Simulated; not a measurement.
The coordinates of a crystal:

```cif
data_structure
_symmetry_space_group_name_H-M 'P 1'
_symmetry_Int_Tables_number 1
_cell_length_a 4.2547
_cell_length_b 2.4560
_cell_length_c 3.8993
_cell_angle_alpha 90.000
_cell_angle_beta 120.889
_cell_angle_gamma 90.000
_cell_volume 34.97
loop_
_atom_site_label
_atom_site_type_symbol
_atom_site_fract_x
_atom_site_fract_y
_atom_site_fract_z
_atom_site_occupancy
C1 C 0.66667 0.50000 0.00000 1
C2 C 0.83333 0.00000 0.00000 1
C3 C 0.16667 0.00000 0.00000 1
C4 C 0.33333 0.50000 0.00000 1
```

What crystal do these data define?

Answer. The element is carbon. Its lattice is base-centred monoclinic, its space group C2/m (No. 12). The cell holds four atoms. Each C is bonded to three C in a trigonal planar arrangement at 1.42 Å. The contacts within bonding distance build C layers parallel to (001).

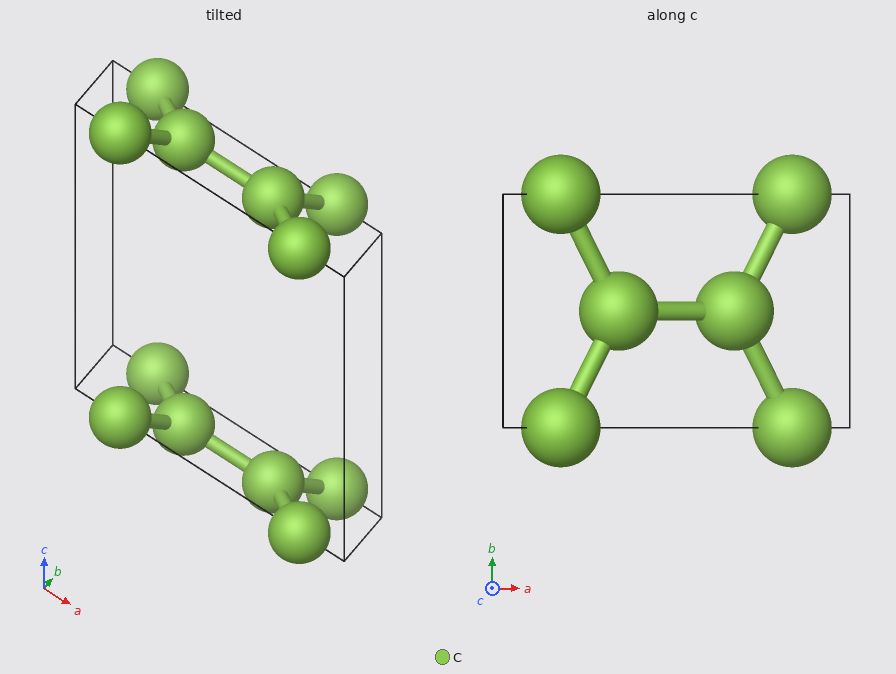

A ball-and-stick rendering, viewed slightly off an axis and along the c axis. The lines enclose the conventional unit cell; boundary atoms appear with their images.

The cell started as a structure as deposited in the Crystallography Open Database. The cell was then strained or its atoms displaced on purpose. An electronic-structure calculation with the program was run on it.

The PBE+D3(BJ) single point behind this (2 atoms in its input) took 13 s on one thread (processor not recorded). Launch command: `dft run input.yaml --threads 1 --pin off --max-ram 1228MiB --backend cpu --events-out ev --progress --plain --runs-dir out`. The program was a development build.
